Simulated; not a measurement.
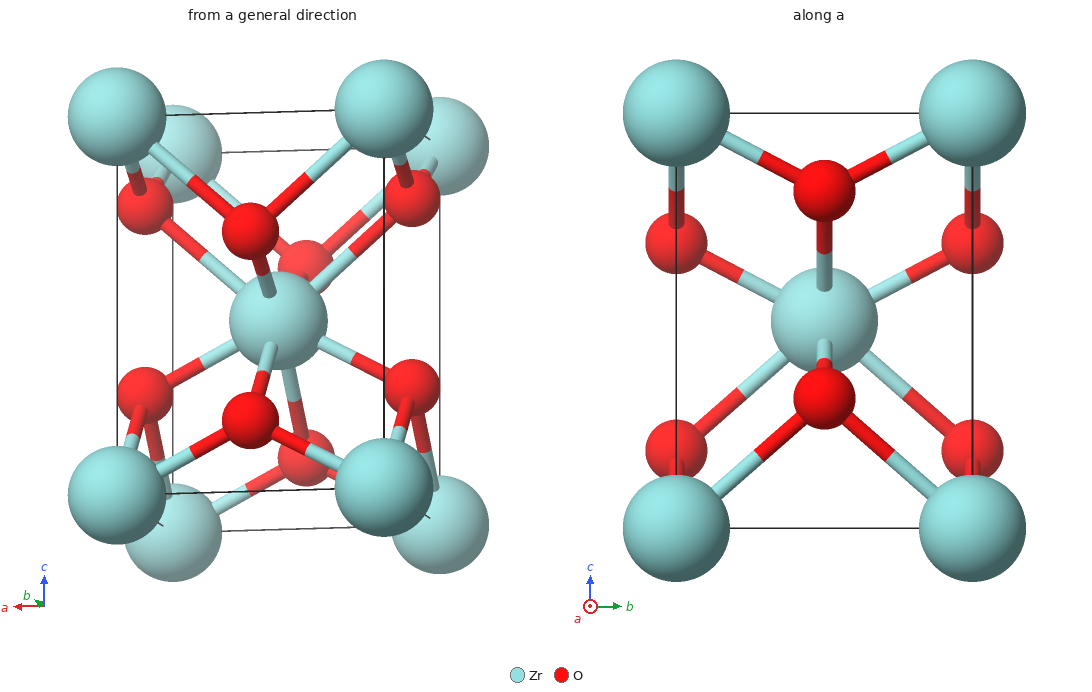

An orthographic ball-and-stick view of the structure, from a general direction and along the a axis. Thin lines show the conventional unit cell, with boundary atoms drawn in all their periodic places.

Edges and angles: a = 3.730 Å, b = 3.730 Å, c = 5.229 Å, α = 90.00°, β = 90.00°, γ = 90.00°.

Question: Find the formula by counting the atoms in the cell.

Answer: ZrO$_{2}$. The cell holds 2 Zr, 4 O, counting shared atoms by their share.

Question: Name the space group.

Answer: P4_2/nmc (No. 137), with Zr on 2a and O on 4d.

Question: To which atoms is each Zr bonded?

Answer: Each Zr has eight O in a distorted cubic arrangement at about 2.1 to 2.5 Å. Not all metal-metal contacts are counted.

Question: Is the bonded network molecular, chain-like, layered or three-dimensional?

Answer: The bonds build a three-dimensional framework.

The structure was taken from a structure listed in the Materials Project. The cell was then strained or its atoms displaced on purpose. It went into a calculation with the program.

At this level of theory the cell isn't at rest (stretched, at -9 GPa), so its distances can differ from those at equilibrium, the more so the softer the solid.

The run behind this (6 atoms in its input, 2 SCF iterations) needed 14 s on one thread of Arm Neoverse V1, with a peak memory of 0.34 GiB. Launch command: `dft run input.yaml --threads 1 --pin off --max-ram 2560MiB --backend cpu --events-out ev --progress --plain --runs-dir out`. The host was shared, and the program was a development build.
